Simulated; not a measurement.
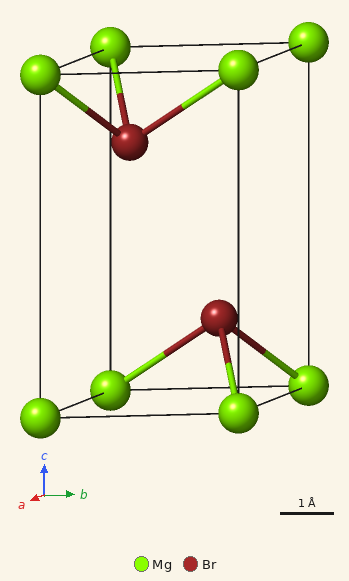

Lattice vibrations of crystalline MgBr2, space group P-3m1 (No. 164), at the zone centre. A ball-and-stick model of the cell of the calculation, seen slightly off an axis.

All numbers below come from DFT PBEsol, scalar-relativistic, plane waves, PAW. Set-up: plane-wave cutoff 420 eV; k-point mesh 6 × 6 × 4; occupations fixed; no spin polarisation.

Frequencies are those without the non-analytic (LO–TO) term.

Question: Which optical modes does it have, at what frequencies, and is it stable there?

Answer: The calculation's cell holds 3 atoms, so there are 6 optical modes, in 4 levels. The optical modes span E_g + A₁g + E_u + A₂u. No level is unstable.

```json
{"level": "1", "symmetry": "E_g", "frequency (cm⁻¹)": "91", "activity": "Raman-active"}
{"level": "2", "symmetry": "A₁g", "frequency (cm⁻¹)": "143", "activity": "Raman-active"}
{"level": "3", "symmetry": "E_u", "frequency (cm⁻¹)": "206", "activity": "infrared-active"}
{"level": "4", "symmetry": "A₂u", "frequency (cm⁻¹)": "307", "activity": "infrared-active"}
```

The displacement patterns (one member of each degenerate set):

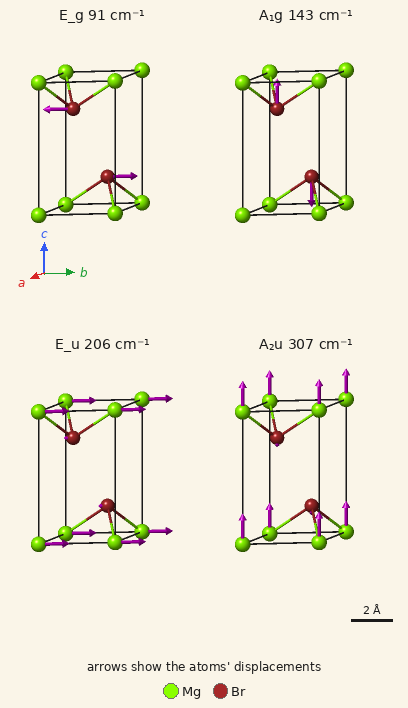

The PBEsol phonon run behind this took 7.6 min of wall time on one thread of Intel Xeon Platinum 8375C (Ice Lake), with a peak memory of 1.7 GiB. Command: `dft run input.yaml --threads 1 --pin off --max-ram 3072MiB --backend cpu --events-out ev --progress --plain --runs-dir out`. The host was shared with other jobs. The program was a development build.
